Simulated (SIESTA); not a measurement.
# A series of single points on Ti2O

System: Ti2O (P-3m1, 3 atoms in the cell).
Method: Kohn-Sham DFT of a periodic cell, LDA, PseudoDojo 0.4 standard, converted to PSML, no spin polarisation (SIESTA 5.4.2).

The 7 runs differ only in the geometry, by an even scaling of the cell at fixed fractional positions. The structure derives from an entry of the Crystallography Open Database.

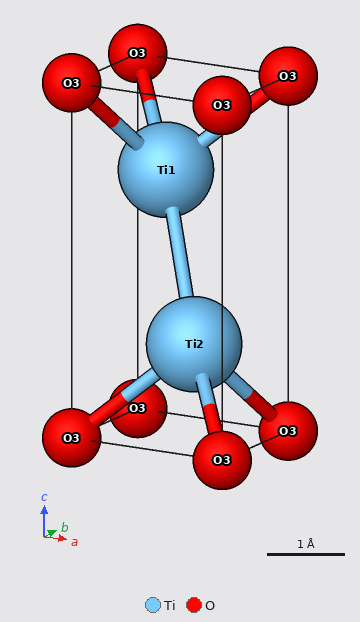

Figure 1. The structure of run 4 (ball-and-stick view of the cell of the calculation, seen slightly off an axis; atoms are numbered from 1 in the order of the input). An atom can appear more than once, as a periodic image.

### Input of run 4
```
SystemName                      Ti2O
SystemLabel                     Ti2O
NumberOfSpecies                 2
NumberOfAtoms                   3
%block ChemicalSpeciesLabel
  1  22 Ti
  2   8 O
%endblock ChemicalSpeciesLabel

LatticeConstant                 1.0 Ang
%block LatticeVectors
     2.9194000000     0.0000000000     0.0000000000
    -1.4597000000     2.5282745638     0.0000000000
     0.0000000000     0.0000000000     4.7130000000
%endblock LatticeVectors
AtomicCoordinatesFormat         Fractional
%block AtomicCoordinatesAndAtomicSpecies
     0.3333333333     0.6666666667     0.7212600000  1  Ti
     0.6666666667     0.3333333333     0.2787400000  1  Ti
     0.0000000000     0.0000000000     0.0000000000  2  O
%endblock AtomicCoordinatesAndAtomicSpecies

%block kgrid.MonkhorstPack
   10   0   0  0.0
    0  10   0  0.0
    0   0   6  0.0
%endblock kgrid.MonkhorstPack
XC.Functional                   LDA
XC.Authors                      PW92
PAO.BasisSize                   DZP
PAO.EnergyShift                 0.003 Ry
Mesh.Cutoff                     800 Ry
OccupationFunction              FD
ElectronicTemperature           0.05 eV
MaxSCFIterations                120
SCF.MustConverge                false
SCF.Mixer.Method                Pulay
SCF.Mixer.Weight                0.25
SCF.Mixer.History               8
SCF.DM.Tolerance                5.0e-05
SCF.H.Tolerance                 1.0e-03 eV
WriteForces                     true
Charge.Mulliken                 end
%block PAO.Basis
  Ti 5
  n=3 0 2
    3.157 0.000
  n=4 0 2
    8.686 0.000
  n=3 1 2
    3.575 0.000
  n=4 1 1
    8.686
  n=3 2 2
    6.229 0.000
%endblock PAO.Basis
```

Command:
```bash
siesta < Ti2O.fdf > Ti2O.out 2>&1
```

Run 5 differs from it as follows:
```diff
-     2.9194000000     0.0000000000     0.0000000000
-    -1.4597000000     2.5282745638     0.0000000000
-     0.0000000000     0.0000000000     4.7130000000
+     2.9387343383     0.0000000000     0.0000000000
+    -1.4693671691     2.5450185919     0.0000000000
+     0.0000000000     0.0000000000     4.7442128302
```

### Results, with one run withheld

```csv
run,volume per atom (Å³),"free energy per atom, from the lowest run given (meV)",pressure (GPa)
1,10.900,30.70,15.02
2,11.132,13.05,9.48
3,11.364,3.06,4.44
4,11.596,0.00,−0.12
5,11.828,?,?
6,12.059,11.96,−7.87
7,12.291,25.87,−11.24
```

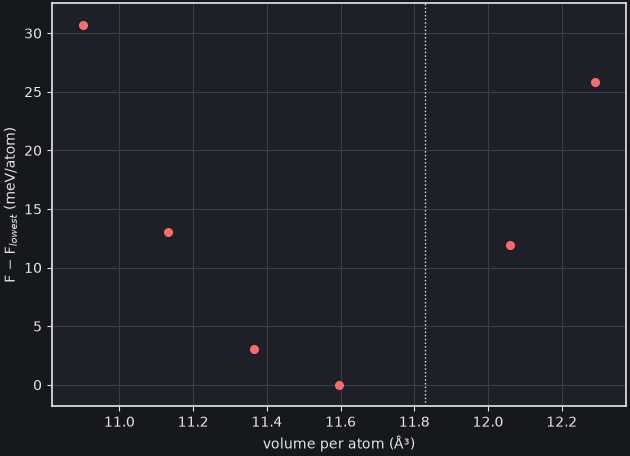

Figure 2. Free energy per atom of the runs given; the dotted line marks run 5.

What should run 5 give?

A cubic polynomial in V^(−2/3) (the Birch–Murnaghan form), fitted to the 6 runs given, misses them by under 0.01 meV per atom. With x = V^(−2/3) − 0.19582 Å⁻², it reads F = 0.14011 + 515.99 x + 4.6113e+05 x² + 99415 x³ (meV per atom). At run 5 it gives 3.18 meV per atom, and the run itself gives 3.17. The slope of the fit gives a pressure −dF/dV of −4.21 GPa there, and the run prints −4.18 GPa. The fit has its minimum at 11.590 Å³ per atom, where V d²F/dV² gives 216 GPa. Cell shape and fractional positions are held, so this is the stiffness under even scaling; the relaxed bulk modulus wasn't computed.

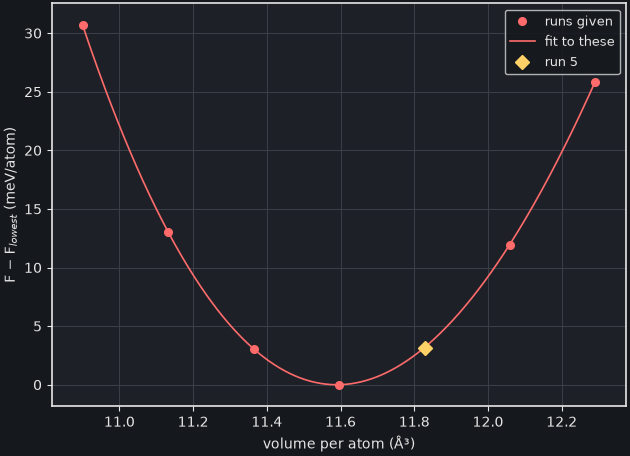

Figure 3. The fit and the withheld run.

### Some lines of the output (run 5)
```
[...]
outcell: Cell volume (Ang**3)        :     35.4826
stepf: Fermi-Dirac step function
siesta: Etot    =     -3679.276519
siesta: FreeEng =     -3679.281493
        iscf     Eharris(eV)        E_KS(eV)     FreeEng(eV)     dDmax    Ef(eV) dHmax(eV)
siesta: E_KS(eV) =            -3682.0535
siesta: E_KS - E_eggbox =     -3682.0535
siesta: Etot    =     -3682.053511
siesta: FreeEng =     -3682.060868
siesta:         Fermi =      -7.057877
siesta: Cell volume =         35.482601 Ang**3
    Orbital volume contribution        =           3.266060 eV
```

Notes: Points of doubt noted for this run: mulliken charges of long orbitals. With a small basis of atomic orbitals these values can differ much from converged plane-wave results.

Timing: 6 of the runs behind this (LDA single point; inputs of 3 atoms) needed 79 to 88 s of wall time each (median 84 s), on one thread of Intel Xeon 6975P-C (Granite Rapids). Launch command of the longest: `siesta Ti2O.fdf > Ti2O.out 2>&1`. The hosts were shared with other jobs.
